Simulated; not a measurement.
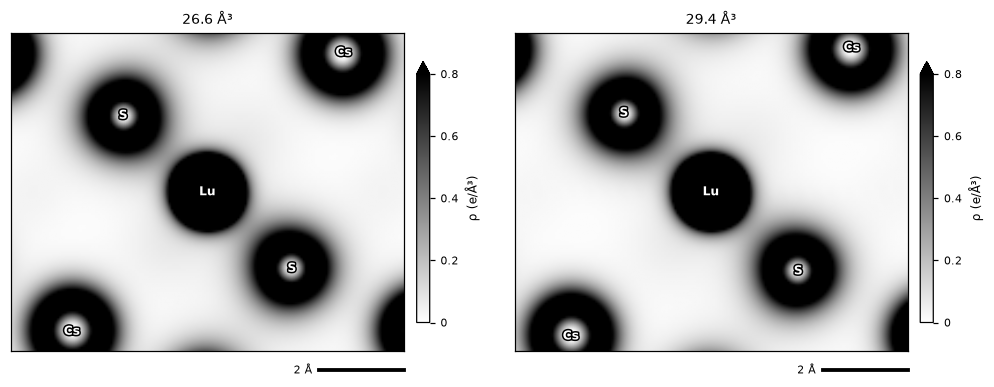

CsLuS$_{2}$. The valence electron density of cells scaled evenly to different volumes (given per atom above each panel), on the (101̄) plane of each (indices in the axes of the cell below), at one length scale and on one colour scale.

A structure from a database of computed crystals, not necessarily the ambient phase.

Theory: Kohn-Sham DFT of a periodic cell, PBE, built-in PAW.

In a PAW calculation such maps are meaningful between the atoms, not at the nuclei.

The largest cell:

```
CELL_PARAMETERS angstrom
4.06625 0.00000 0.00000
-2.03312 1.17382 8.20292
2.03312 -3.52147 0.00000
ATOMIC_POSITIONS crystal
Lu 0.50000 0.50000 0.50000
Cs 0.00000 0.00000 0.00000
S 0.22592 0.67775 0.22592
S 0.77408 0.32225 0.77408
```

| volume (Å³/atom) | Lu–S contact in the plane (Å) | ρ at its midpoint (e/Å³) | pressure (GPa) | gap on the mesh (eV) | 
| --- | --- | --- | --- | --- |
| 26.59 | 2.674 | 0.338 | 3.5 | 1.93 | 
| 28.26 | 2.728 | ? | ? | ? | 
| 29.36 | 2.764 | 0.293 | −1.7 | 2.16 | 

> Estimate the missing row, and compare with the calculation.

Over the known rows ln ρ falls by 1.59 per Å of Lu–S distance (the line through the two), which gives 0.310 e/Å³ at 2.728 Å; the calculation gives 0.310 e/Å³. For the pressure, a straight line in volume between the neighbouring rows gives 0.4 GPa; the calculation gives 0.0, lower because pressure rises ever faster on compression. For the gap on the mesh, a straight line in volume between the neighbouring rows gives 2.07 eV; the calculation gives 2.08.

Time and hardware: 3 timed runs behind this (PBE single point; inputs of 4 atoms) took 8.3 to 9.4 s of wall time each, on 2 threads of Intel Xeon at 2.7 GHz. Launch command: `dft run input.yaml --threads 2 --pin off --max-ram 5120MiB --backend cpu --events-out ev --progress --plain --runs-dir out`. The hosts were shared with other jobs. The program was a development build.
